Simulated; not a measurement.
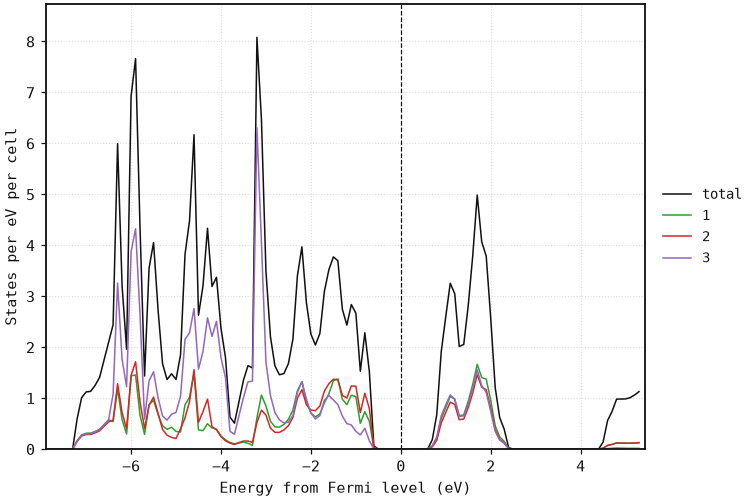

Density of states. Energies are counted from the Fermi level. The partial curves are projected on Löwdin-orthogonalised atomic shells.

The material is PtSeS, space group P3m1, 3 atoms in the cell.

Computed with an electronic-structure code: DFT r2SCAN, scalar-relativistic, plane waves, PAW, no spin polarisation, 12×12×4 k mesh.

### The numbered curves are projections. Which is which? The candidates: Pt 5d, S 3p, Se 4p.

1 is Se 4p; 2 is S 3p; 3 is Pt 5d.

### Metal or insulator, going by the density of states?

There is a gap; over the k points computed it is 1.24 eV.

Spin-orbit coupling is left out, which matters for Pt.

Run time: the r2SCAN single point behind this (3 atoms in its input) took 54 s on one thread of Intel Xeon 6975P-C (Granite Rapids), with a peak memory of 0.7 GiB. The host was shared, so the time is rough. The program was a development build.
